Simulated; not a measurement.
## GeF$_{4}$: geometry relaxation

System: GeF$_{4}$ (5 atoms in the cell).
Method: DFT PBEsol, scalar-relativistic, plane waves, PAW, no spin polarisation.

The structure derives from an entry of the Crystallography Open Database.

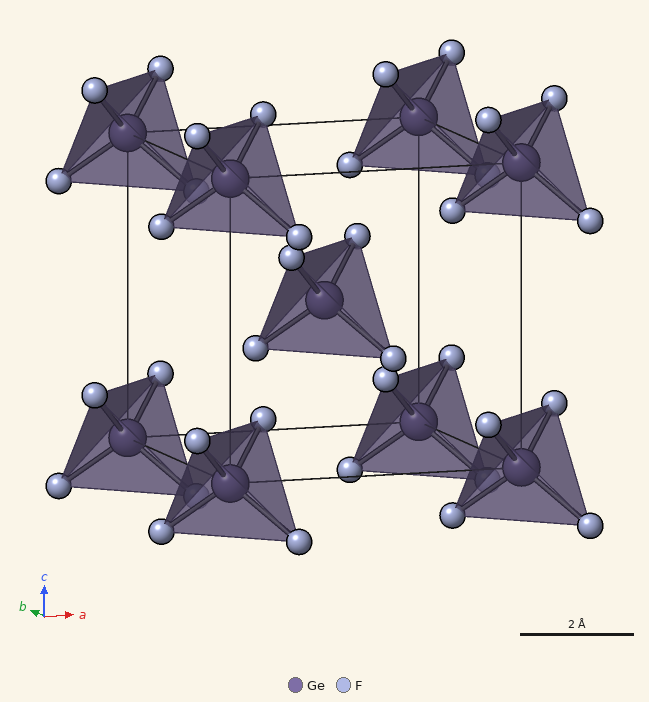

*The starting structure (polyhedral view of the cell 2 times as large as that of the calculation, set on its symmetry axes, seen slightly off an axis; polyhedra are completed across the faces of the cell).*

**The input**
```yaml
crystal:
  lattice:
    - [-2.7424996725, 2.7424996725, 2.7424996725]
    - [2.7424996725, -2.7424996725, 2.7424996725]
    - [2.7424996725, 2.7424996725, -2.7424996725]
  atoms:
    - { symbol: Ge, position: [0.0, 0.0, 0.0] }
    - { symbol: F, position: [0.3496, 0.3496, 0.3496] }
    - { symbol: F, position: [0.6504, 0.0, 0.0] }
    - { symbol: F, position: [0.0, 0.0, 0.6504] }
    - { symbol: F, position: [0.0, 0.6504, 0.0] }
basis:
  ecutwfc: 420
  ecutrho_ratio: 4
kpoints:
  mp_grid: { grid: [8, 8, 8] }
hamiltonian:
  xc: pbesol
scf:
  occupations: { method: gaussian, width: 0.05 }
output:
  forces: true
  stress: true
  eigenvalues: true
relax:
  f_tol: 0.02
  max_steps: 40
```

Command:
```bash
dft run input.yaml --threads 8 --pin off --max-ram 15360MiB --backend cpu --events-out ev --progress --plain --runs-dir out
```

**Output**
```
Warning: output.stress: scf.convergence.dr2_threshold = 1e-7 eV (the SCF's general default) is looser than the 5e-10 eV advised for a printed stress (1e-10 eV for each atom of the cell: 5). What an SCF threshold leaves in a stress goes as its square root, and in the free energy as the threshold itself, and one threshold admits the most on a small cell: of the crystals measured, under no hybrid functional and no lock of the moments, on runs that ended without the residual-converged pass, on stresses that held no estimate of that error, the worst erred by over 100 MPa in a component at 1e-7 eV an atom and by under 5 at 1e-10. Every solve of this run answers to scf.convergence.dr2_threshold, and the tensor of one is reported: a single SCF on the reported geometry and on this run's grids (its basis.xc_grid and basis.ecutrho_ratio typed), with scf.convergence.dr2_threshold at 5e-10 eV or tighter, prints it and tightens no other solve. Else set scf.convergence.dr2_threshold to 5e-10 eV or tighter. The threshold is an SCF's pass mark: one that does not reach it within its budget of iterations ends unconverged, or closes short of it on a stop that the run arms, and scf.convergence.dr2_threshold's page says what that costs each kind of run
Engine: dft, aarch64-unknown-linux-gnu
Pseudopotentials: kind: paw
Pseudopotential: Ge, paw, valence charge 14, recommended cutoff 420 eV (normal), Ge.paw
Pseudopotential: F, paw, valence charge 7, recommended cutoff 420 eV (normal), F.paw
Functional definition: PBEsol
  exchange = pbesol_x
  correlation = pbesol_c
Crystal: 5 atoms, lattice volume = 82.509 Å³
Basis set: ecut = 420 eV, 1601 PW (Γ), exchange–correlation on 64×64×64 points (8 copies of the dense FFT grid, shifted against one another)
Bands: 26, of which v1, the nominal top of the filled ones, is band 21 counted from 1 (20 counted from 0)
Symmetry: 24 space group operations
Space group: I-43m (ITA 217), of the structure as read, at distance tolerance 4.4e-5 Å
k-points: 29 of 512 (time reversal used)
Non-local potential: Ge, projectors of the file, l = 0: 2, l = 1: 2, l = 2: 3, l = 3: 1
Non-local potential: F, projectors of the file, l = 0: 2, l = 1: 2, l = 2: 1
PAW form: soft (Blöchl's): semilocal exchange-correlation on the pseudo side does not see the compensation charge
PAW frozen core: Ge, regenerated for the run's functional, and the local potential with it (the file was generated under x = pbe(κ = 0.804, μ = 0.2195149727645171), c = pbe(β = 0.06672455060314922))
PAW frozen core: F, regenerated for the run's functional, and the local potential with it (the file was generated under x = pbe(κ = 0.804, μ = 0.2195149727645171), c = pbe(β = 0.06672455060314922))
PAW one-centre angular grid: Ge, 590 points (default); XC on 64 Gauss nodes
PAW one-centre angular grid: F, 110 points (default); XC on 64 Gauss nodes
Initial density: superposition of atomic densities (neutral atoms: chi_scale 0, normalization atom), corrected by the library's trained network
Initial wavefunctions: pseudopotential atomic-orbital guess
Functional: x = pbesol(κ = 0.804, μ = 0.12345679012345678), c = pbesol(β = 0.046)
SCF iter   1: F=—  HF=-7455.720419 eV  |F-HF|=—  |Δ(HF+E_count)|=         —  Δρ=1.16e-2  dr2=6.65e-2  ethr=1.77e-3  ⟨swp⟩=6.2  Hψ=3498  notcnv=0
preconditioner: auto → Resta (q_TF=auto, 2.438 Å⁻¹)  ε∞=2.5  [insulator: Δε(μ)=6.041 eV  Ē_g=21.289 eV  σ=0.050 eV  W_gap=1.00  n_scr=18 (ndim 8)  ℏωp=26.5 eV  f_vac=0.317  D(μ)=0.00/eV (n_scr^D=0)  ε∞_Penn≈2.5]
SCF iter   2: F=—  HF=-7455.701838 eV  |F-HF|=—  |Δ(HF+E_count)|=   1.86e-2  Δρ=1.84e-3  dr2=1.03e-3  ethr=1.58e-4  ⟨swp⟩=2.0  Hψ=1430  notcnv=0  defer=29
SCF iter   3: F=—  HF=-7455.701669 eV  |F-HF|=—  |Δ(HF+E_count)|=   1.69e-4  Δρ=5.62e-4  dr2=1.70e-4  ethr=2.46e-6  ⟨swp⟩=2.0  Hψ=1334  notcnv=0  defer=29
SCF iter   4: F=—  HF=-7455.701698 eV  |F-HF|=—  |Δ(HF+E_count)|=   2.90e-5  Δρ=1.54e-4  dr2=1.03e-5  ethr=4.04e-7  ⟨swp⟩=2.8  Hψ=1187  notcnv=0  defer=29
iter 5 did not close the SCF: its close was put off for the readings that it lacked (scf_convergence_deferred on its scf_iter line)
SCF iter   5: F=-7455.701699 eV  HF=-7455.701699 eV  |F-HF|=7.35e-7  |Δ(HF+E_count)|=   6.96e-7  Δρ=3.15e-5  dr2=6.86e-7  ethr=2.46e-8  ⟨swp⟩=2.7  Hψ=1305  notcnv=0  defer=29
SCF iter   6: F=-7455.701699 eV  HF=-7455.701699 eV  |F-HF|=2.10e-8  |Δ(HF+E_count)|=   7.74e-7  Δρ=8.86e-6  dr2=4.47e-8  ethr=1.63e-9  ⟨swp⟩=6.8  Hψ=2873  notcnv=0
SCF 1 converged in 6 iterations: F = -7455.701699 eV  dr2 = 4.47e-8
  greatest PAW one-centre occupation: 0.999 electrons in one spin orbital (limit 2), on the Ge atom at site 0 (counted from 0), in its partial waves of l = 2
relax step   1: F+E_penalty+E_count = -7455.70169950 eV  Δ(F+E_penalty+E_count) = +0.000e0 eV  max|allowed force component| = 8.407e-1 eV/Å  Δτ_max = 0.0000 Å  (6 SCF iters, dr2 threshold 1.00e-5 eV, accepted)
Initial density: handed on by an earlier stage of this run
Initial wavefunctions: those handed on with the density
iter 1 solved again at ethr=1.73e-5 eV; its pass at ethr=3.10e-3 eV (dr2=7.26e-3 eV) is discarded
SCF iter   1: F=—  HF=-7455.788618 eV  |F-HF|=—  |Δ(HF+E_count)|=         —  Δρ=6.63e-3  dr2=7.53e-3  ethr=1.73e-5  ⟨swp⟩=1.0  Hψ=2340  notcnv=0  defer=29
preconditioner: auto → Resta (q_TF=auto, 2.438 Å⁻¹)  ε∞=2.6  [insulator: Δε(μ)=5.842 eV  Ē_g=21.101 eV  σ=0.050 eV  W_gap=1.00  n_scr=18 (ndim 8)  ℏωp=26.5 eV  f_vac=0.310  D(μ)=0.00/eV (n_scr^D=0)  ε∞_Penn≈2.6]
SCF iter   2: F=—  HF=-7455.787125 eV  |F-HF|=—  |Δ(HF+E_count)|=   1.49e-3  Δρ=2.77e-3  dr2=1.01e-3  ethr=1.73e-5  ⟨swp⟩=3.0  Hψ=1443  notcnv=0  defer=29
SCF iter   3: F=—  HF=-7455.787171 eV  |F-HF|=—  |Δ(HF+E_count)|=   4.63e-5  Δρ=1.13e-3  dr2=1.67e-4  ethr=2.41e-6  ⟨swp⟩=2.3  Hψ=976  notcnv=0  defer=29
SCF iter   4: F=—  HF=-7455.787188 eV  |F-HF|=—  |Δ(HF+E_count)|=   1.73e-5  Δρ=1.23e-4  dr2=7.43e-6  ethr=1.05e-7  ⟨swp⟩=9.1  Hψ=3719  notcnv=0
SCF iter   5: F=-7455.787186 eV  HF=-7455.787186 eV  |F-HF|=4.34e-7  |Δ(HF+E_count)|=   2.38e-6  Δρ=3.61e-5  dr2=1.10e-6  ethr=1.77e-8  ⟨swp⟩=6.0  Hψ=2779  notcnv=0
SCF 2 converged in 5 iterations: F = -7455.787186 eV  dr2 = 1.10e-6
relax step   2: F+E_penalty+E_count = -7455.78718637 eV  Δ(F+E_penalty+E_count) = -8.549e-2 eV  max|allowed force component| = 3.879e-1 eV/Å  Δτ_max = 0.0202 Å  (5 SCF iters, dr2 threshold 4.42e-5 eV, accepted)
SCF iter   1: F=—  HF=-7455.813620 eV  |F-HF|=—  |Δ(HF+E_count)|=         —  Δρ=5.99e-3  dr2=5.87e-3  ethr=1.42e-4  ⟨swp⟩=3.6  Hψ=1960  notcnv=0  defer=29
preconditioner: auto → Resta (q_TF=auto, 2.438 Å⁻¹)  ε∞=2.6  [insulator: Δε(μ)=5.550 eV  Ē_g=20.901 eV  σ=0.050 eV  W_gap=1.00  n_scr=18 (ndim 8)  ℏωp=26.5 eV  f_vac=0.310  D(μ)=0.00/eV (n_scr^D=0)  ε∞_Penn≈2.6]
SCF iter   2: F=—  HF=-7455.812604 eV  |F-HF|=—  |Δ(HF+E_count)|=   1.02e-3  Δρ=2.54e-3  dr2=8.36e-4  ethr=1.40e-5  ⟨swp⟩=3.0  Hψ=1597  notcnv=0  defer=29
SCF iter   3: F=—  HF=-7455.812651 eV  |F-HF|=—  |Δ(HF+E_count)|=   4.70e-5  Δρ=1.02e-3  dr2=1.38e-4  ethr=1.99e-6  ⟨swp⟩=2.4  Hψ=981  notcnv=0  defer=29
SCF iter   4: F=—  HF=-7455.812665 eV  |F-HF|=—  |Δ(HF+E_count)|=   1.39e-5  Δρ=1.11e-4  dr2=6.39e-6  ethr=2.24e-8  ⟨swp⟩=9.1  Hψ=4162  notcnv=0
SCF iter   5: F=-7455.812664 eV  HF=-7455.812663 eV  |F-HF|=6.28e-7  |Δ(HF+E_count)|=   1.58e-6  Δρ=3.45e-5  dr2=1.05e-6  ethr=1.52e-8  ⟨swp⟩=5.9  Hψ=2985  notcnv=0
SCF 3 converged in 5 iterations: F = -7455.812664 eV  dr2 = 1.05e-6
relax step   3: F+E_penalty+E_count = -7455.81266371 eV  Δ(F+E_penalty+E_count) = -2.548e-2 eV  max|allowed force component| = 2.737e-2 eV/Å  Δτ_max = 0.0180 Å  (5 SCF iters, dr2 threshold 9.41e-6 eV, accepted)
SCF iter   1: F=—  HF=-7455.812816 eV  |F-HF|=—  |Δ(HF+E_count)|=         —  Δρ=4.81e-4  dr2=4.11e-5  ethr=9.07e-7  ⟨swp⟩=2.1  Hψ=1631  notcnv=0  defer=27
preconditioner: auto → Resta (q_TF=auto, 2.438 Å⁻¹)  ε∞=2.6  [insulator: Δε(μ)=5.528 eV  Ē_g=20.898 eV  σ=0.050 eV  W_gap=1.00  n_scr=18 (ndim 8)  ℏωp=26.5 eV  f_vac=0.308  D(μ)=0.00/eV (n_scr^D=0)  ε∞_Penn≈2.6]
SCF iter   2: F=—  HF=-7455.812800 eV  |F-HF|=—  |Δ(HF+E_count)|=   1.60e-5  Δρ=2.07e-4  dr2=6.81e-6  ethr=9.79e-8  ⟨swp⟩=2.9  Hψ=1557  notcnv=0  defer=27
SCF iter   3: F=—  HF=-7455.812800 eV  |F-HF|=—  |Δ(HF+E_count)|=   4.94e-7  Δρ=8.60e-5  dr2=1.40e-6  ethr=1.62e-8  ⟨swp⟩=2.0  Hψ=907  notcnv=0  defer=27
SCF iter   4: F=-7455.812800 eV  HF=-7455.812800 eV  |F-HF|=2.01e-8  |Δ(HF+E_count)|=   2.69e-7  Δρ=9.63e-6  dr2=7.21e-8  ethr=2.38e-10  ⟨swp⟩=7.0  Hψ=3589  notcnv=0
SCF 4 converged in 4 iterations: F = -7455.812800 eV  dr2 = 7.21e-8
relax step   4: F+E_penalty+E_count = -7455.81280039 eV  Δ(F+E_penalty+E_count) = -1.367e-4 eV  max|allowed force component| = 6.942e-5 eV/Å  Δτ_max = 0.0014 Å  (4 SCF iters, accepted)
```

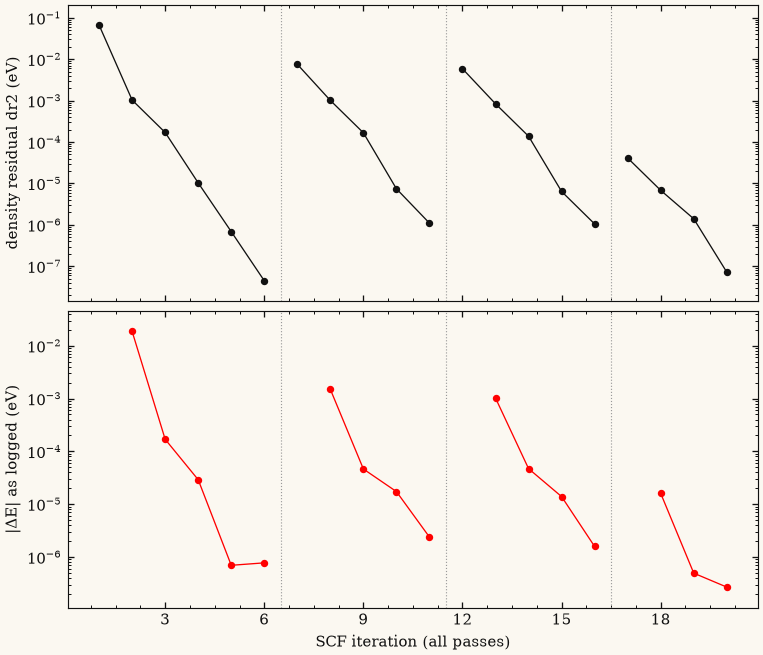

*Convergence of the self-consistent field: density residual dr2 and size of the energy change against the SCF iteration. The dotted lines part the SCF passes of the relaxation: geometry steps, rejected trials and re-solves on a re-selected basis.*

The passes take 6, 5, 5 and 4 iterations.

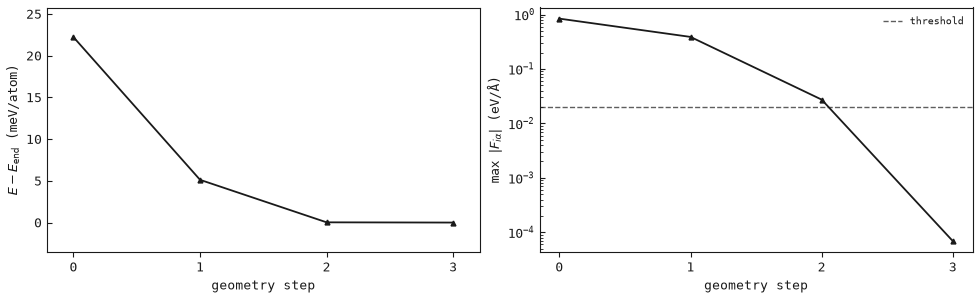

*Progress of the relaxation, step by step (the first geometry is step 0 here and step 1 in the log).*

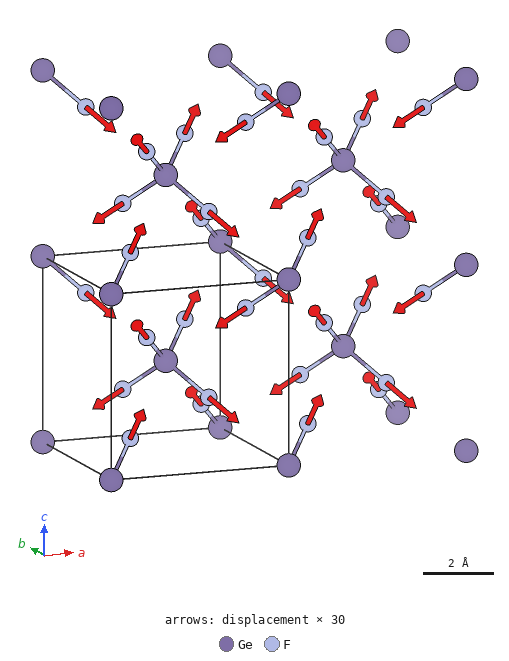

*The starting structure with the displacements as red arrows, magnified 30 times (ball-and-stick view of the cell 2 times as large as that of the calculation, set on its symmetry axes, repeated 2 × 1 × 2, seen slightly off an axis).*

The energy falls by 22.2 meV per atom in 3 geometry steps. The largest force component goes from 0.84 to under 0.0001 eV/Å. The largest moves, 0.040 Å, are those of F2, F3, F4 and F5. Ge stays in place. The cell doesn't change. Among the contacts that change: Ge1–F2 1.661 → 1.700 Å. The space group stays I-43m (No. 217). (Atoms are counted from 1 in the order of the input.)

```
SCF converged after 4 iterations
Free energy (F): -7455.812800 eV
Harris-Foulkes:  -7455.812800 eV  (|F-HF|=2.01e-8)
Internal energy: -7455.812800 eV  (E = F + TS)
E sigma→0 (E₀):  -7455.812800 eV
Fermi energy:    0.522470 eV
--- Per-component energies (eV) ---
  E_band       = -511.674538
  E_kinetic    = 931.457802
  E_local      = -6078.319413  (includes V_loc(G=0)·N_el)
  E_nonlocal   = 722.903209
  E_hartree    = 2482.301640
  E_xc         = -384.987841
  E_vxc        = -464.579992  (∫ρ·V_xc dr)
  E_paw        = -2760.578889  (= ΣΔE_a)
  E_vpaw       = -587.761359  (= ΣTr[D̂ρ^β])
  E_aug_tail   = 0.008490  (compensation charges beyond the density's cutoff)
  E_ewald      = -2369.685504
  E_core_change = 1.087707  (= ΣΔE_core)
  E_smearing   = -0.000000  (= −TS)
  E_closure    = 0.000000  (closes the sum)
  Σ components = -7455.812800   (vs F -7455.812800, Δ=0.00e0)
--- Forces (eV/Å), atoms counted from 1 ---
  atom   1  Ge     0.00000000     0.00000000    -0.00000000
  atom   2  F     -0.00006942    -0.00006942    -0.00006942
  atom   3  F     -0.00006942     0.00006942     0.00006942
  atom   4  F      0.00006942     0.00006942    -0.00006942
  atom   5  F      0.00006942    -0.00006942     0.00006942
  max |Σ_I F_I| component: 4.85e-18 eV/Å
--- Stress (GPa, compression-positive) ---
        0.390480       0.000000       0.000000
        0.000000       0.390480      -0.000000
        0.000000       0.000000       0.390480
  P = ⅓ Tr σ = 0.3905 GPa (3.905 kbar)
--- Band table (eV; the first three rows and the last of 29) ---
  k-point 0: bands = ["-24.7700", "-24.7700", "-24.7700", "-23.9857", "-23.9857", "-23.1975", "-21.3864", "-21.3864", "-21.3864", "-7.5000", "-5.4940", "-5.4940", "-5.4940", "-2.9690", "-2.9690", "-2.9690", "-2.7014", "-2.7014", "-2.6272", "-2.6272", "-2.6272", "3.2864", "9.6085", "10.5506", "10.5506", "10.5506"]
  k-point 1: bands = ["-24.7701", "-24.7697", "-24.7696", "-23.9857", "-23.9857", "-23.1745", "-21.4072", "-21.3975", "-21.3867", "-7.5784", "-5.5002", "-5.4432", "-5.3397", "-3.0446", "-2.9920", "-2.9305", "-2.7639", "-2.7395", "-2.6554", "-2.6072", "-2.5850", "3.4776", "9.4991", "10.3717", "10.4921", "10.4949"]
  k-point 2: bands = ["-24.7705", "-24.7693", "-24.7684", "-23.9859", "-23.9858", "-23.1166", "-21.4604", "-21.4238", "-21.3872", "-7.7339", "-5.5147", "-5.3061", "-4.9897", "-3.1660", "-3.0602", "-3.0400", "-2.8524", "-2.7715", "-2.7130", "-2.5387", "-2.4980", "3.9618", "9.0419", "9.9455", "10.3598", "10.6008"]
  k-point 28: bands = ["-24.7661", "-24.7661", "-24.7661", "-23.9865", "-23.9865", "-22.8670", "-21.5370", "-21.5370", "-21.5370", "-8.2469", "-4.5091", "-4.5091", "-4.5091", "-3.7504", "-3.7504", "-3.3300", "-3.3300", "-3.3300", "-2.2420", "-2.2420", "-2.2420", "5.8998", "8.3539", "8.3539", "8.3539", "11.4769"]
--- Relaxed structure (4 steps of the walk, 4 accepted, 0 SCFs on fresh bases) ---
  F+E_penalty+E_count = -7455.81280039 eV   max|allowed force component| = 6.942e-5 eV/Å
  atoms:
    - { symbol: Ge, position: [1.3046007644335153e-19, 3.241735232834799e-19, 1.937134468401283e-19] }
    - { symbol: F, position: [0.3579498996288442, 0.3579498996288442, 0.3579498996288442] }
    - { symbol: F, position: [0.6420501003711558, 0.0, 0.0] }
    - { symbol: F, position: [0.0, 0.0, 0.6420501003711558] }
    - { symbol: F, position: [0.0, 0.6420501003711558, 0.0] }
```

**Trajectory as extended XYZ (Å, eV, eV/Å), 4 frames, from step=1 to step=4**
```
5
Lattice="-2.7425 2.7425 2.7425 2.7425 -2.7425 2.7425 2.7425 2.7425 -2.7425" Properties=species:S:1:pos:R:3:forces:R:3 step=1 energy=-7455.70170
Ge    0.0000    0.0000    0.0000    0.0000   0.0000   0.0000
F     0.9588    0.9588    0.9588    0.8407   0.8407   0.8407
F    -1.7837    1.7837    1.7837    0.8407  -0.8407  -0.8407
F     1.7837    1.7837   -1.7837   -0.8407  -0.8407   0.8407
F     1.7837   -1.7837    1.7837   -0.8407   0.8407  -0.8407
5
Lattice="-2.7425 2.7425 2.7425 2.7425 -2.7425 2.7425 2.7425 2.7425 -2.7425" Properties=species:S:1:pos:R:3:forces:R:3 step=2 energy=-7455.78719
Ge    0.0000    0.0000    0.0000    0.0000   0.0000   0.0000
F     0.9705    0.9705    0.9705    0.3879   0.3879   0.3879
F    -1.7720    1.7720    1.7720    0.3879  -0.3879  -0.3879
F     1.7720    1.7720   -1.7720   -0.3879  -0.3879   0.3879
F     1.7720   -1.7720    1.7720   -0.3879   0.3879  -0.3879
5
Lattice="-2.7425 2.7425 2.7425 2.7425 -2.7425 2.7425 2.7425 2.7425 -2.7425" Properties=species:S:1:pos:R:3:forces:R:3 step=3 energy=-7455.81266
Ge    0.0000    0.0000    0.0000    0.0000   0.0000   0.0000
F     0.9808    0.9808    0.9808    0.0274   0.0274   0.0274
F    -1.7617    1.7617    1.7617    0.0274  -0.0274  -0.0274
F     1.7617    1.7617   -1.7617   -0.0274  -0.0274   0.0274
F     1.7617   -1.7617    1.7617   -0.0274   0.0274  -0.0274
5
Lattice="-2.7425 2.7425 2.7425 2.7425 -2.7425 2.7425 2.7425 2.7425 -2.7425" Properties=species:S:1:pos:R:3:forces:R:3 step=4 energy=-7455.81280
Ge    0.0000    0.0000    0.0000    0.0000   0.0000   0.0000
F     0.9817    0.9817    0.9817   -0.0001  -0.0001  -0.0001
F    -1.7608    1.7608    1.7608   -0.0001   0.0001   0.0001
F     1.7608    1.7608   -1.7608    0.0001   0.0001  -0.0001
F     1.7608   -1.7608    1.7608    0.0001  -0.0001   0.0001
```

**Summary**

| quantity | value |
| --- | --- |
| outcome | converged |
| space group (tolerance 0.01 Å) | I-43m (217) |
| electrons treated | 42 |
| free energy | −7455.8128 eV |
| Fermi energy | 0.522 eV |
| gap on the k-point mesh | 5.53 eV |
| pressure | 0.39 GPa |
| final volume | 82.51 Å³ |
| largest force (length of the vector) at the end | under 0.001 eV/Å |
| final cell | a = 4.750 Å, b = 4.750 Å, c = 4.750 Å, α = 109.47°, β = 109.47°, γ = 109.47° |
| hardware | 8 threads of Arm Neoverse V1, 24 GiB of memory available, shared host |
| wall time | 4.2 s (CPU time 29 s) |
| peak memory | 0.44 GiB |

**Remarks**

Warnings of the run: the SCF threshold is looser than advised for the printed stress.
